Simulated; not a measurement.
# Calculations on YC2

## 1. Relaxation

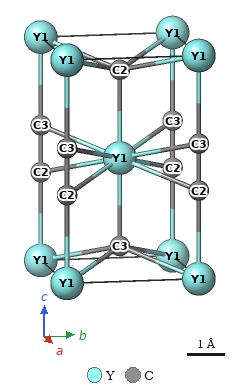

This is the input geometry for a relaxation of a crystal of YC$_{2}$ (set up in I4/mmm). A ball-and-stick model of the conventional cell (2 times the calculation's cell), seen slightly off an axis. Lengths and directions refer to the drawn axes.

Case: volume × 1.06, shape and atoms relaxed.

The calculation used an electronic-structure code, DFT PBEsol, scalar-relativistic, plane waves, PAW.

Input file:
```yaml
crystal:
  lattice:
    - [-1.8507467956, 1.8507467956, 3.1235405087]
    - [1.8507467956, -1.8507467956, 3.1235405087]
    - [1.8507467956, 1.8507467956, -3.1235405087]
  atoms:
    - { symbol: "Y", position: [0.0, 0.0, 0.0] }
    - { symbol: C, position: [0.3948519217, 0.3948519217, 0.0] }
    - { symbol: C, position: [0.6051480783, 0.6051480783, 0.0] }
basis:
  ecutwfc: 420
kpoints:
  mp_grid: { grid: [16, 16, 16] }
hamiltonian:
  xc: pbesol
scf:
  occupations: { method: gaussian, width: 0.1 }
output:
  forces: true
  stress: true
  eigenvalues: true
relax:
  adjacent_minimum: "off"
  f_tol: 0.01
  max_steps: 30
  cell: { stress_tol: 0.1, fix: [volume] }
```

Command:
```bash
dft run input.yaml --threads 1 --pin off --max-ram 2560MiB --backend cpu --events-out ev --progress --plain --runs-dir out
```

What does the optimiser find from here?

No atom moves by more than 0.005 Å relative to the cell. The drawn cell changes at constant volume: a = b 3.701 → 3.709 Å (+0.2 %), c 6.247 → 6.221 Å (−0.4 %). Some distances before and after: C2–C3 1.314 → 1.302 Å, Y1–C2 2.467 → 2.459 Å, Y1–C2 (another image) 2.699 → 2.703 Å. The space group stays I4/mmm (No. 139). The energy falls by 1.4 meV per atom in 2 accepted moves (3 points after the start). The largest force component goes from 0.6 to 0.0076 eV/Å. Pressure: −7.15 GPa at the start and −6.04 GPa at the end. The SCF was repeated once at an unchanged geometry on a basis and grid sized afresh for the cell, which shifted the energy by less than 0.05 meV per atom at most.

Step by step:

```json
{"step": "0", "E − E(0), meV/atom": "0.00", "largest force component, eV/Å": "0.5958", "pressure, GPa": "-7.15", "note": ""}
{"step": "1", "E − E(0), meV/atom": "-1.21", "largest force component, eV/Å": "0.2226", "pressure, GPa": "-6.20", "note": ""}
{"step": "2", "E − E(0), meV/atom": "-1.43", "largest force component, eV/Å": "0.0075", "pressure, GPa": "-6.05", "note": ""}
{"step": "3", "E − E(0), meV/atom": "-1.44", "largest force component, eV/Å": "0.0076", "pressure, GPa": "-6.04", "note": "same geometry, new basis"}
```

## 2. Relaxation

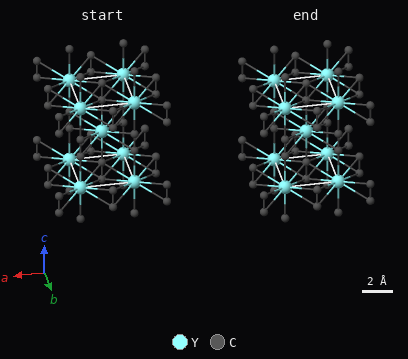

The structure of crystalline YC2 (set up in I4/mmm) before (left) and after (right) a relaxation, at one scale.

Style: ball-and-stick. Shown: the conventional cell (2 times the calculation's cell), from a free direction. Lengths and directions refer to the drawn axes.

Level of theory: DFT PBEsol, scalar-relativistic, plane waves, PAW.

Input
```yaml
crystal:
  lattice:
    - [-1.83855, 1.83855, 3.0941]
    - [1.83855, -1.83855, 3.0941]
    - [1.83855, 1.83855, -3.0941]
  atoms:
    - { symbol: "Y", position: [0.0, 0.0, 0.0] }
    - { symbol: C, position: [0.3951, 0.3951, 0.0] }
    - { symbol: C, position: [0.6049, 0.6049, 0.0] }
basis:
  ecutwfc: 420
kpoints:
  mp_grid: { grid: [16, 16, 16] }
hamiltonian:
  xc: pbesol
scf:
  occupations: { method: gaussian, width: 0.1 }
output:
  forces: true
  stress: true
  eigenvalues: true
relax:
  adjacent_minimum: "off"
  f_tol: 0.005
  max_steps: 80
  cell: { stress_tol: 0.05 }
```

Command:
```bash
dft run input.yaml --threads 1 --pin off --max-ram 2560MiB --backend cpu --events-out ev --progress --plain --runs-dir out
```

> Summarise the run.

The energy falls by 6.2 meV per atom in 4 accepted moves (7 points after the start). Largest force component: 0.17 eV/Å at the start, under 0.0001 eV/Å at the end. Pressure: −3.57 GPa at the start and 0.00 GPa at the end. The line search rejected the trial step at point 1 of the run, counted from 0. The SCF was repeated twice at an unchanged geometry on a basis and grid sized afresh for the cell, which shifted the energy by 0.6 meV per atom at most. The largest moves relative to the cell, 0.005 Å, are those of C2 and C3. C2 goes along −c. Y stays in place. The volume changes by −3.5 %, with a = b 3.677 → 3.623 Å (−1.5 %), c 6.188 → 6.152 Å (−0.6 %). Near-neighbour distances that change, for instance: Y1–C2 2.680 → 2.643 Å, Y1–C2 (another image) 2.445 → 2.426 Å. The space group stays I4/mmm (No. 139). Cost: 92 s on 1 thread of Arm Neoverse V2, on a shared host, peak memory 0.48 GiB.

## 3. A change

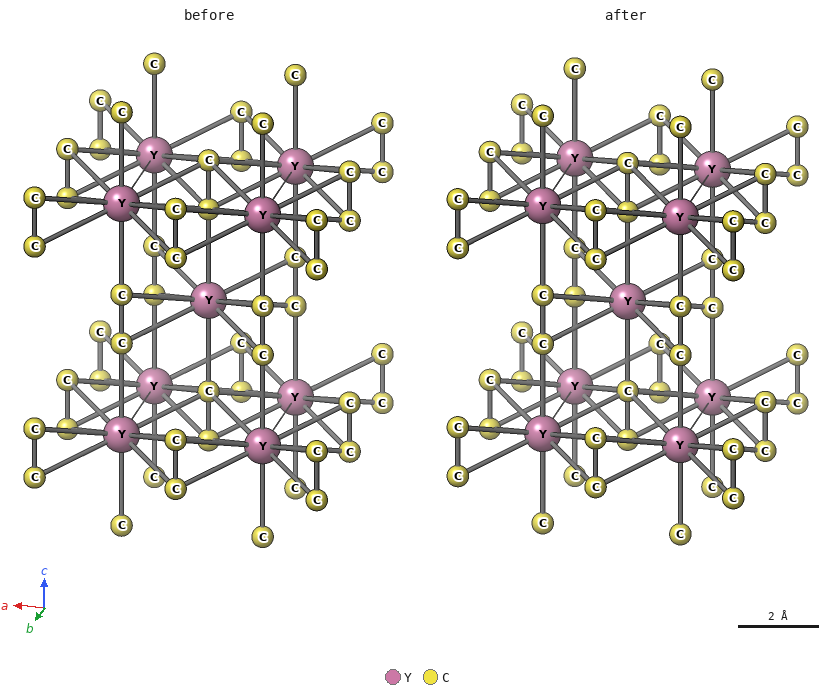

Left: a crystal of YC2 (set up in I4/mmm). Right: the same structure after one change, at the same scale. Style: ball-and-stick. Shown: the conventional cell (2 times the calculation's cell), from a free direction. Lengths and directions refer to the drawn axes.

These are results of DFT PBEsol, scalar-relativistic, plane waves, PAW, not measurements. (plane-wave cutoff 420 eV; k-point mesh 16 × 16 × 16; occupations gaussian; smearing width 0.1 eV; no spin polarisation)

### What distinguishes the right structure from the left one?

The volume is changed by −6.0 %. The cell's shape and the atoms are relaxed at that volume.

### What does the change do?

It costs 20.0 meV per atom. Pressure: 0.0 GPa before, 8.4 GPa after. The drawn cell changes as follows: a = b 3.623 → 3.535 Å (−2.4 %), c 6.152 → 6.072 Å (−1.3 %); the volume changes by −6.0 %. The largest moves relative to the cell, 0.007 Å, are those of C atoms. Y stays in place. Some distances before and after: C–Y 2.643 → 2.583 Å, C–Y 2.426 → 2.388 Å. The space group stays I4/mmm (No. 139).
